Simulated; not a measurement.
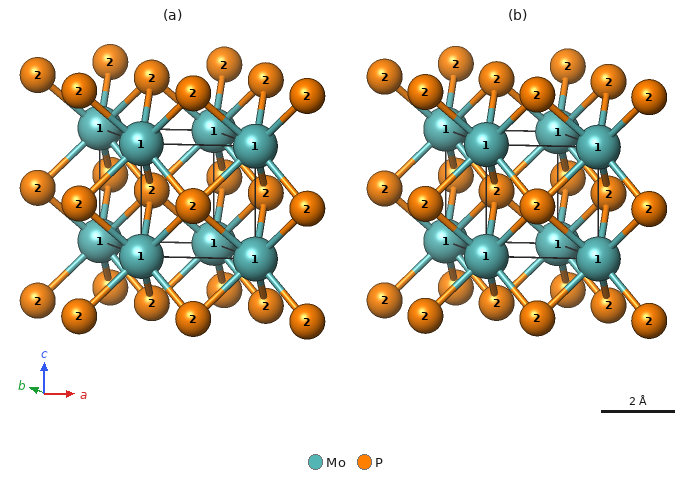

The structure of a crystal of MoP (set up in P-6m2) before (left) and after (right) a relaxation, at one scale.

The picture is a ball-and-stick view of the cell of the calculation, seen slightly off an axis.

Case: relaxed at 12 GPa.

Computed with an electronic-structure code, DFT LDA, scalar-relativistic, plane waves, PAW. (plane-wave cutoff 420 eV; k-point mesh 18 × 18 × 14; occupations fermi dirac; smearing width 0.15 eV; target pressure 12 GPa; no spin polarisation; cell and atoms relaxed; force threshold 0.001 eV/Å; at most 60 steps)

Describe what moved and what it gained.

The energy rises by 22.2 meV per atom in 4 accepted moves (5 points after the start). With the target pressure of 12 GPa, the enthalpy E + pV changes by −24.0 meV per atom. All forces vanish by symmetry, so only the cell relaxes. Pressure: 0.00 GPa at the start and 11.99 GPa at the end. The SCF was repeated once at an unchanged geometry on a basis and grid sized afresh for the cell, which shifted the energy by 0.1 meV per atom at most. No atom moves by more than 0.005 Å relative to the cell. Cell: a = b 3.194 → 3.136 Å (−1.8 %), c 3.155 → 3.129 Å (−0.8 %). Volume −4.4 %. Near-neighbour distances that change, for instance: Mo1–P2 2.427 → 2.393 Å. The space group stays P-6m2 (No. 187).

Cost: the LDA cell relaxation behind this (2 atoms in its input) needed 19 s on one thread of AMD EPYC 9R45 (Zen 5), with a peak memory of 0.5 GiB. Launch command: `dft run input.yaml --threads 1 --pin off --max-ram 3072MiB --backend cpu --events-out ev --progress --plain --runs-dir out`. The host was shared with other jobs. The program was a development build.
